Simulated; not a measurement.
Run report: FeS, single-point calculation (part 2 of 3)

FeS (P6₃/mmc, 4 atoms in the cell); DFT LDA+U, scalar-relativistic, plane waves, PAW, Ueff = 1 eV on Fe atom 1 d; Ueff = 1 eV on Fe atom 2 d, spin-polarised; cutoff 420 eV, 6×6×4 k-mesh, Gaussian smearing of 0.05 eV, collinear spins. The structure derives from an entry of the Crystallography Open Database. It belongs to a series of runs on one base structure; here: random orbitals: harmonics, high filling.

Geometry of the input (Å; fractional positions):
```
3.4300  0.0000  0.0000
-1.7150  2.9705  0.0000
0.0000  0.0000  5.7900
Fe 0.0000  0.0000  0.0000
Fe 0.0000  0.0000  0.5000
S  0.3333  0.6667  0.2500
S  0.6667  0.3333  0.7500
```

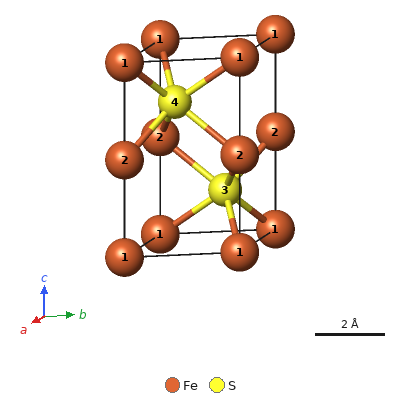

Fig. 1: The input geometry (ball-and-stick view of the cell of the calculation, seen slightly off an axis; atoms are numbered from 1 in the order of the input).

Output, continued:
```
SCF iter   1: F=—  HF=-10579.255689 eV  |F-HF|=—  |Δ(HF+E_count)|=         —  Δρ=1.23e-1 (↑1.23e-1 ↓9.27e-2)  dr2=1.44e1  dr2_m=3.43e0  M=0.366 μB ∫|m|=5.363 μB  β_m=0.30  ethr=3.10e-3  ⟨swp⟩=4.5  Hψ=11399  notcnv=0
preconditioner: auto → Kerker (q_TF=auto, 2.598 Å⁻¹)  [metal: Δε(μ)=0.011 eV  Ē_g=9.633 eV  σ=0.050 eV  W_gap=0.12  n_scr=22 (ndim 8)  ℏωp=25.6 eV  f_vac=0.000  D(μ)=4.22/eV (n_scr^D=36)]
spin=Collinear: Kerker preconditioning applied to the charge; magnetization (m = ρ↑ − ρ↓) channel mixes plain (no charge-response kernel on spin).
SCF iter   2: F=—  HF=-10577.895638 eV  |F-HF|=—  |Δ(HF+E_count)|=    1.36e0  Δρ=4.62e-2 (↑3.34e-2 ↓4.62e-2)  dr2=1.32e0  dr2_m=4.12e-1  M=-0.131 μB ∫|m|=6.429 μB  β_m=0.30  ethr=3.10e-3  ⟨swp⟩=3.0  Hψ=6799  notcnv=0  defer=398
SCF iter   3: F=—  HF=-10577.934160 eV  |F-HF|=—  |Δ(HF+E_count)|=   3.85e-2  Δρ=4.26e-2 (↑4.26e-2 ↓2.27e-2)  dr2=1.33e0  dr2_m=3.17e-1  M=0.464 μB ∫|m|=6.354 μB  β_m=0.30  ethr=3.00e-3  ⟨swp⟩=2.2  Hψ=4651  notcnv=0  defer=410
SCF iter   4: F=—  HF=-10577.931858 eV  |F-HF|=—  |Δ(HF+E_count)|=   2.30e-3  Δρ=2.17e-2 (↑1.85e-2 ↓2.17e-2)  dr2=2.39e-1  dr2_m=1.21e-1  M=0.130 μB ∫|m|=6.352 μB  β_m=0.30  ethr=3.00e-3  ⟨swp⟩=2.0  Hψ=3132  notcnv=0  defer=406
SCF iter   5: F=—  HF=-10577.942468 eV  |F-HF|=—  |Δ(HF+E_count)|=   1.06e-2  Δρ=1.13e-2 (↑8.14e-3 ↓1.13e-2)  dr2=6.70e-2  dr2_m=2.50e-2  M=0.097 μB ∫|m|=6.430 μB  β_m=0.30  ethr=5.44e-4  ⟨swp⟩=2.7  Hψ=6108  notcnv=0  defer=411
Mixer restart at iter 5: flushing history
spin-set hold released at iteration 5 (site moments contracting): the magnetisation degrees of freedom join the quasi-Newton model from the next iteration; the mixer history was flushed
SCF iter   6: F=—  HF=-10577.941041 eV  |F-HF|=—  |Δ(HF+E_count)|=   1.43e-3  Δρ=8.69e-3 (↑8.69e-3 ↓6.20e-3)  dr2=4.83e-2  dr2_m=1.77e-2  M=0.199 μB ∫|m|=6.422 μB  β_m=0.42  ethr=1.52e-4  ⟨swp⟩=2.1  Hψ=3540  notcnv=0  defer=415
SCF iter   7: F=—  HF=-10577.946309 eV  |F-HF|=—  |Δ(HF+E_count)|=   5.27e-3  Δρ=1.00e-2 (↑5.14e-3 ↓1.00e-2)  dr2=1.04e-1  dr2_m=1.43e-2  M=0.082 μB ∫|m|=6.413 μB  β_m=0.46  ethr=1.10e-4  ⟨swp⟩=2.1  Hψ=3906  notcnv=0  defer=415
SCF iter   8: F=—  HF=-10577.946619 eV  |F-HF|=—  |Δ(HF+E_count)|=   3.10e-4  Δρ=4.36e-3 (↑4.36e-3 ↓1.24e-3)  dr2=9.84e-3  dr2_m=3.33e-3  M=0.198 μB ∫|m|=6.386 μB  β_m=0.61  ethr=1.10e-4  ⟨swp⟩=2.3  Hψ=4593  notcnv=0  defer=419
SCF iter   9: F=—  HF=-10577.947196 eV  |F-HF|=—  |Δ(HF+E_count)|=   5.77e-4  Δρ=1.85e-3 (↑1.39e-3 ↓1.85e-3)  dr2=4.18e-3  dr2_m=2.58e-4  M=0.188 μB ∫|m|=6.397 μB  β_m=0.53  ethr=2.24e-5  ⟨swp⟩=2.1  Hψ=4026  notcnv=0  defer=419
SCF iter  10: F=—  HF=-10577.946524 eV  |F-HF|=—  |Δ(HF+E_count)|=   6.73e-4  Δρ=6.41e-4 (↑6.41e-4 ↓2.41e-4)  dr2=3.97e-4  dr2_m=5.71e-5  M=0.183 μB ∫|m|=6.384 μB  β_m=0.58  ethr=9.50e-6  ⟨swp⟩=2.1  Hψ=3897  notcnv=0  defer=419
SCF iter  11: F=—  HF=-10577.946475 eV  |F-HF|=—  |Δ(HF+E_count)|=   4.90e-5  Δρ=1.45e-4 (↑1.45e-4 ↓1.12e-4)  dr2=3.36e-5  dr2_m=1.55e-6  M=0.180 μB ∫|m|=6.386 μB  β_m=0.79  ethr=9.03e-7  ⟨swp⟩=1.9  Hψ=2923  notcnv=0  defer=419
SCF iter  12: F=—  HF=-10577.946477 eV  |F-HF|=—  |Δ(HF+E_count)|=   2.15e-6  Δρ=7.48e-5 (↑6.27e-5 ↓7.48e-5)  dr2=8.43e-6  dr2_m=3.51e-7  M=0.180 μB ∫|m|=6.386 μB  β_m=0.89  ethr=7.63e-8  ⟨swp⟩=2.5  Hψ=3840  notcnv=0  defer=419
SCF iter  13: F=—  HF=-10577.946476 eV  |F-HF|=—  |Δ(HF+E_count)|=   6.92e-7  Δρ=3.53e-5 (↑3.53e-5 ↓2.10e-5)  dr2=1.98e-6  dr2_m=6.34e-8  M=0.180 μB ∫|m|=6.386 μB  β_m=0.89  ethr=1.92e-8  ⟨swp⟩=2.2  Hψ=3686  notcnv=0  defer=419
Mixer restart at iter 13: flushing history
SCF iter  14: F=—  HF=-10577.947025 eV  |F-HF|=—  |Δ(HF+E_count)|=         —  Δρ=2.84e-5 (↑2.84e-5 ↓2.15e-5)  dr2=1.32e-6  dr2_m=7.07e-8  M=0.180 μB ∫|m|=6.386 μB  β_m=0.89  ethr=4.51e-9  ⟨swp⟩=1.0  Hψ=2589  notcnv=0  defer=419
SCF iter  15: F=—  HF=-10578.453715 eV  |F-HF|=—  |Δ(HF+E_count)|=   5.07e-1  Δρ=1.17e-2 (↑1.07e-2 ↓1.17e-2)  dr2=5.56e-2  dr2_m=3.64e-2  M=0.120 μB ∫|m|=6.263 μB  β_m=0.06  ethr=3.00e-9  ⟨swp⟩=4.6  Hψ=7132  notcnv=0  defer=419
SCF iter  16: F=—  HF=-10578.457064 eV  |F-HF|=—  |Δ(HF+E_count)|=   3.35e-3  Δρ=1.07e-2 (↑1.04e-2 ↓1.07e-2)  dr2=4.22e-2  dr2_m=3.25e-2  M=0.129 μB ∫|m|=6.265 μB  β_m=0.03  ethr=3.00e-9  ⟨swp⟩=3.2  Hψ=7546  notcnv=0  defer=405
SCF iter  17: F=—  HF=-10578.457513 eV  |F-HF|=—  |Δ(HF+E_count)|=   4.49e-4  Δρ=1.08e-2 (↑9.94e-3 ↓1.08e-2)  dr2=4.83e-2  dr2_m=3.11e-2  M=0.113 μB ∫|m|=6.266 μB  β_m=0.06  ethr=3.00e-9  ⟨swp⟩=3.1  Hψ=6021  notcnv=0  defer=405
SCF iter  18: F=—  HF=-10578.456558 eV  |F-HF|=—  |Δ(HF+E_count)|=   9.55e-4  Δρ=8.60e-3 (↑8.60e-3 ↓7.84e-3)  dr2=2.34e-2  dr2_m=1.98e-2  M=0.145 μB ∫|m|=6.270 μB  β_m=0.06  ethr=3.00e-9  ⟨swp⟩=3.7  Hψ=7289  notcnv=0  defer=405
SCF iter  19: F=—  HF=-10578.459761 eV  |F-HF|=—  |Δ(HF+E_count)|=   3.20e-3  Δρ=6.47e-3 (↑6.47e-3 ↓5.46e-3)  dr2=1.02e-2  dr2_m=1.04e-2  M=0.136 μB ∫|m|=6.284 μB  β_m=0.26  ethr=3.00e-9  ⟨swp⟩=3.9  Hψ=7898  notcnv=0  defer=403
SCF iter  20: F=—  HF=-10578.499881 eV  |F-HF|=—  |Δ(HF+E_count)|=   4.01e-2  Δρ=4.42e-3 (↑4.42e-3 ↓1.69e-3)  dr2=5.45e-3  dr2_m=3.40e-3  M=0.075 μB ∫|m|=6.268 μB  β_m=0.67  ethr=3.00e-9  ⟨swp⟩=4.5  Hψ=9235  notcnv=0  defer=395
SCF iter  21: F=—  HF=-10578.509051 eV  |F-HF|=—  |Δ(HF+E_count)|=   9.17e-3  Δρ=7.01e-3 (↑7.01e-3 ↓3.71e-3)  dr2=4.16e-2  dr2_m=8.08e-3  M=-0.007 μB ∫|m|=6.268 μB  β_m=0.31  ethr=3.00e-9  ⟨swp⟩=3.6  Hψ=7963  notcnv=0  defer=390  recentre
SCF iter  22: F=—  HF=-10578.508768 eV  |F-HF|=—  |Δ(HF+E_count)|=   2.83e-4  Δρ=4.89e-3 (↑4.89e-3 ↓2.10e-3)  dr2=1.29e-2  dr2_m=3.73e-3  M=0.022 μB ∫|m|=6.270 μB  β_m=0.32  ethr=3.00e-9  ⟨swp⟩=3.3  Hψ=6973  notcnv=0  defer=392
SCF iter  23: F=—  HF=-10578.514262 eV  |F-HF|=—  |Δ(HF+E_count)|=   5.49e-3  Δρ=2.43e-3 (↑2.43e-3 ↓1.41e-3)  dr2=4.26e-3  dr2_m=8.68e-4  M=0.053 μB ∫|m|=6.274 μB  β_m=0.76  ethr=3.00e-9  ⟨swp⟩=4.5  Hψ=8413  notcnv=0  defer=395
SCF iter  24: F=—  HF=-10578.517968 eV  |F-HF|=—  |Δ(HF+E_count)|=   3.71e-3  Δρ=9.06e-4 (↑9.06e-4 ↓5.26e-4)  dr2=5.47e-4  dr2_m=1.21e-4  M=0.017 μB ∫|m|=6.276 μB  β_m=0.88  ethr=3.00e-9  ⟨swp⟩=3.8  Hψ=7836  notcnv=0  defer=387
SCF iter  25: F=—  HF=-10578.518348 eV  |F-HF|=—  |Δ(HF+E_count)|=   3.80e-4  Δρ=5.43e-4 (↑5.43e-4 ↓4.81e-4)  dr2=2.54e-4  dr2_m=5.39e-5  M=-0.001 μB ∫|m|=6.271 μB  β_m=0.94  ethr=3.00e-9  ⟨swp⟩=3.3  Hψ=6815  notcnv=0  defer=385
SCF iter  26: F=—  HF=-10578.518344 eV  |F-HF|=—  |Δ(HF+E_count)|=   3.53e-6  Δρ=3.64e-4 (↑3.64e-4 ↓1.31e-4)  dr2=5.31e-5  dr2_m=1.66e-5  M=0.001 μB ∫|m|=6.273 μB  β_m=0.97  ethr=3.00e-9  ⟨swp⟩=3.0  Hψ=6335  notcnv=0  defer=385
SCF iter  27: F=—  HF=-10578.518377 eV  |F-HF|=—  |Δ(HF+E_count)|=   3.24e-5  Δρ=3.84e-4 (↑3.84e-4 ↓2.83e-4)  dr2=2.00e-4  dr2_m=2.35e-5  M=-0.006 μB ∫|m|=6.273 μB  β_m=0.99  ethr=3.00e-9  ⟨swp⟩=2.7  Hψ=5222  notcnv=0  defer=385  recentre
SCF iter  28: F=—  HF=-10578.518378 eV  |F-HF|=—  |Δ(HF+E_count)|=   9.44e-7  Δρ=1.66e-4 (↑1.66e-4 ↓6.45e-5)  dr2=1.28e-5  dr2_m=3.78e-6  M=0.001 μB ∫|m|=6.272 μB  β_m=0.99  ethr=3.00e-9  ⟨swp⟩=2.5  Hψ=4837  notcnv=0  defer=385
SCF iter  29: F=—  HF=-10578.518389 eV  |F-HF|=—  |Δ(HF+E_count)|=   1.15e-5  Δρ=1.73e-4 (↑1.73e-4 ↓1.59e-4)  dr2=4.51e-5  dr2_m=7.21e-6  M=0.002 μB ∫|m|=6.272 μB  β_m=1.00  ethr=3.00e-9  ⟨swp⟩=2.2  Hψ=4736  notcnv=0  defer=385  recentre
SCF iter  30: F=—  HF=-10578.518393 eV  |F-HF|=—  |Δ(HF+E_count)|=   3.32e-6  Δρ=8.81e-5 (↑5.76e-5 ↓8.81e-5)  dr2=9.05e-6  dr2_m=1.20e-6  M=0.001 μB ∫|m|=6.272 μB  β_m=1.00  ethr=3.00e-9  ⟨swp⟩=2.2  Hψ=4698  notcnv=0  defer=385
SCF iter  31: F=—  HF=-10578.518393 eV  |F-HF|=—  |Δ(HF+E_count)|=   5.49e-7  Δρ=7.98e-5 (↑7.98e-5 ↓6.86e-5)  dr2=9.79e-6  dr2_m=1.18e-6  M=-0.001 μB ∫|m|=6.272 μB  β_m=1.00  ethr=3.00e-9  ⟨swp⟩=2.0  Hψ=4694  notcnv=0  defer=385
SCF iter  32: F=—  HF=-10578.518393 eV  |F-HF|=—  |Δ(HF+E_count)|=   4.85e-9  Δρ=4.84e-5 (↑4.75e-5 ↓4.84e-5)  dr2=4.00e-6  dr2_m=5.02e-7  M=-0.001 μB ∫|m|=6.272 μB  β_m=1.00  ethr=3.00e-9  ⟨swp⟩=1.4  Hψ=2662  notcnv=0  defer=385
SCF iter  33: F=—  HF=-10578.518393 eV  |F-HF|=—  |Δ(HF+E_count)|=   1.19e-7  Δρ=2.43e-5 (↑2.43e-5 ↓2.30e-5)  dr2=1.03e-6  dr2_m=1.22e-7  M=-0.000 μB ∫|m|=6.272 μB  β_m=1.00  ethr=3.00e-9  ⟨swp⟩=1.7  Hψ=3387  notcnv=0  defer=385
SCF iter  34: F=-10578.518393 eV  HF=-10578.518393 eV  |F-HF|=6.80e-9  |Δ(HF+E_count)|=   3.58e-8  Δρ=3.89e-6 (↑3.89e-6 ↓3.55e-6)  dr2=1.12e-8  dr2_m=3.59e-9  M=0.000 μB ∫|m|=6.272 μB  ethr=2.27e-10  ⟨swp⟩=11.5  Hψ=20442  notcnv=0
WARN: hamiltonian.hubbard: on 2 of 4 specified blocks the occupation matrix of this SCF's result fails the test of the specified filling. At site 0 ↓ (sites count from 0 in the list of atoms of the cell that this SCF solves) the least filled combination of the orbitals specified full has occupation 0.437, and the fullest combination of the orbitals specified empty has occupation 0.506; the filling counts as kept where the first is at least 0.75 and exceeds the second by more than 0.25. The same holds at site 1 ↑. The state of this SCF's result may not hold the specified filling, though these bounds can also misjudge a state that does. This warning does not say which state is lower in energy, or whether the specified filling is a self-consistent state at all; see hamiltonian.hubbard.sites[].starting_ns, Limitations, and scf.initial_density.shell_occupations in the input reference
SCF 1 converged in 34 iterations: F = -10578.518393 eV  dr2 = 1.12e-8
  greatest PAW one-centre occupation: 1.005 electrons in one spin orbital (limit 2), on the Fe atom at site 0 (counted from 0), in its partial waves of l = 1
SCF converged after 34 iterations
Magnetization: 0.0000 μB (22.0000 up, 22.0000 down)
Absolute magnetization: 6.2751 μB (∫|ρ↑−ρ↓|, with the PAW one-centre terms)
Spin contamination: 3.1541 ħ² per cell (⟨S²⟩ above its minimum at these occupations)
Per-site moments (μB) at R_I (Å): [(2.949113418988373, 1.0118357170803227), (-2.9490987269279034, 1.0118357170803227), (3.8876578774035187e-7, 1.0118357170803227), (3.887657884250559e-7, 1.0118357170803227)]
Free energy (F): -10578.518393 eV
Harris-Foulkes:  -10578.518393 eV  (|F-HF|=6.80e-9)
Internal energy: -10578.510483 eV  (E = F + TS)
E sigma→0 (E₀):  -10578.514438 eV
Entropy (-TS):   -0.007910 eV (-1.978 meV/atom)
Fermi energy:    12.293619 eV
--- Per-component energies (eV) ---
  E_band       = -587.767152
  E_kinetic    = 906.990862
  E_local      = -5731.214654  (includes V_loc(G=0)·N_el)
  E_nonlocal   = 519.269097
  E_hartree    = 2406.225127
  E_xc         = -422.900021
  E_vxc        = -473.634700  (∫ρ·V_xc dr)
  E_hubbard    = 1.251114  (on-site DFT+U / exact-exchange correction)
  E_vhub       = -4.158890  (the Hubbard potential's part of the band-sum identity)
  E_paw        = -3755.415929  (= ΣΔE_a)
  E_vpaw       = -617.465253  (= ΣTr[D̂ρ^β])
  E_aug_tail   = 0.001674  (compensation charges beyond the density's cutoff)
  E_ewald      = -4503.827218
  E_core_change = 1.109466  (= ΣΔE_core)
  E_smearing   = -0.007910  (= −TS)
  E_closure    = -0.000000  (closes the sum)
  Σ components = -10578.518393   (vs F -10578.518393, Δ=0.00e0)
--- Specified on-site occupations, and those of the state reported ---
  electrons in the specified blocks: 11.8000 specified, 13.3223 found
  site 1 (l=d) ↑: largest change of an orbital's occupation 0.6357; electrons 1.0500 specified, 1.8263 found; spectral distance 0.8008
  site 0 (l=d) ↓: largest change of an orbital's occupation 0.5457; electrons 1.0500 specified, 1.8263 found; spectral distance 0.8007
  site 1 (l=d) ↓: largest change of an orbital's occupation 0.0250; electrons 4.8500 specified, 4.8348 found; spectral distance 0.0416
  site 0 (l=d) ↑: largest change of an orbital's occupation 0.0250; electrons 4.8500 specified, 4.8348 found; spectral distance 0.0416
--- Forces (eV/Å), atoms counted from 1 ---
  atom   1  Fe     0.00000000     0.00000000     0.00000000
  atom   2  Fe     0.00000000     0.00000000     0.00000000
  atom   3  S      0.00000000     0.00002009    -0.00000910
  atom   4  S      0.00000000    -0.00002009     0.00000910
  max |Σ_I F_I| component: 0.00e0 eV/Å
--- Stress (GPa, compression-positive) ---
       -9.487340       0.000000       0.000000
        0.000000      -9.486995       0.000162
        0.000000       0.000196     -11.353117
  P = ⅓ Tr σ = -10.1092 GPa (-101.092 kbar)
--- Band table (eV; the first three rows and the last of 94) ---
  k-point 0 ↑: bands = ["-76.1002", "-72.8104", "-42.5582", "-42.5315", "-42.5311", "-39.3721", "-39.3377", "-39.3377", "-3.0951", "-1.3615", "4.5358", "7.2882", "7.2882", "8.4249", "8.8277", "8.8281", "10.2485", "10.2485", "10.5126", "10.7634", "10.7634", "11.8429", "11.8429", "12.5318", "14.3704", "14.3704", "15.7668", "16.0054", "19.1193", "19.1193", "21.5260", "22.7652"]
  k-point 1 ↑: bands = ["-76.1002", "-72.8104", "-42.5581", "-42.5315", "-42.5311", "-39.3723", "-39.3377", "-39.3377", "-2.9039", "-1.7109", "5.2037", "7.3774", "7.3774", "8.1656", "8.8452", "8.8456", "9.5669", "9.5669", "9.7884", "11.5049", "11.5049", "11.8604", "11.8604", "12.3453", "14.1781", "14.1781", "16.4839", "16.7178", "19.3381", "19.3381", "20.4847", "21.1489"]
  k-point 2 ↑: bands = ["-76.1002", "-72.8104", "-42.5579", "-42.5315", "-42.5311", "-39.3725", "-39.3378", "-39.3378", "-2.3965", "-2.3601", "6.4944", "7.0643", "7.4863", "7.4863", "8.8711", "8.8715", "9.1667", "9.1667", "9.4054", "11.6922", "11.6922", "12.1456", "12.1933", "12.1933", "13.9155", "13.9155", "17.2300", "17.5094", "19.9763", "19.9764", "20.0076", "20.0076"]
```

The run behind this (4 atoms in its input) took 6.6 s on 2 threads of AMD EPYC 9R45 (Zen 5), with a peak memory of 0.5 GiB. Command: `dft run input.yaml --threads 2 --pin off --max-ram 3072MiB --backend cpu --events-out ev --progress --plain --runs-dir out`. The host was shared with other jobs. The program was a development build.
